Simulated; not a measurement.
Structure data:

```cif
data_structure
_symmetry_space_group_name_H-M 'P 1'
_symmetry_Int_Tables_number 1
_cell_length_a 5.4873
_cell_length_b 5.4873
_cell_length_c 5.5696
_cell_angle_alpha 90.000
_cell_angle_beta 90.000
_cell_angle_gamma 90.000
_cell_volume 167.70
loop_
_atom_site_label
_atom_site_type_symbol
_atom_site_fract_x
_atom_site_fract_y
_atom_site_fract_z
_atom_site_occupancy
Y1 Y 0.50000 0.00000 0.00000 1
Y2 Y 0.00000 0.50000 0.00000 1
Y3 Y 0.00000 0.00000 0.50000 1
Y4 Y 0.50000 0.50000 0.50000 1
S1 S 0.00000 0.00000 0.00000 1
S2 S 0.50000 0.50000 0.00000 1
S3 S 0.50000 0.00000 0.50000 1
S4 S 0.00000 0.50000 0.50000 1
```

What does this file describe?

Answer. Formula: YS. Strictly the space group is I4/mmm (No. 139, within 0.01 Å). It is a distorted form of a face-centred cubic structure, space group Fm-3m (No. 225) within 0.25 Å: rock salt (NaCl type). The cell has 8 atoms, namely 4 Y, 4 S. The coordination shell of Y holds six S in an octahedral arrangement at 2.74 to 2.78 Å. Each S has six Y in an octahedral arrangement at 2.74 to 2.78 Å. The bonds build a three-dimensional framework.

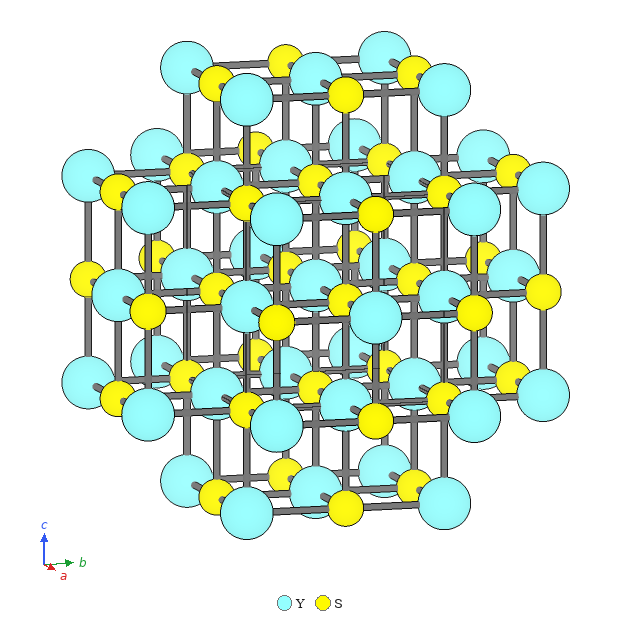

Shown here is a ball-and-stick view of the crystal, taken slightly off an axis. The lines enclose the drawn cell (a repeat of the simulation cell); boundary atoms appear with their images. Outside the box, the atoms bonded to those within are drawn.

The cell started as a structure as deposited in the Crystallography Open Database. The cell was then strained or its atoms displaced on purpose. It was the input of a calculation with the program.

Run time: the r2SCAN single point behind this (2 atoms in its input) took 29 s of wall time on one thread of Arm Neoverse V1, with a peak memory of 0.59 GiB. Launch command: `dft run input.yaml --threads 1 --pin off --max-ram 2560MiB --backend cpu --events-out ev --progress --plain --runs-dir out`. The host was shared, and the program was a development build.
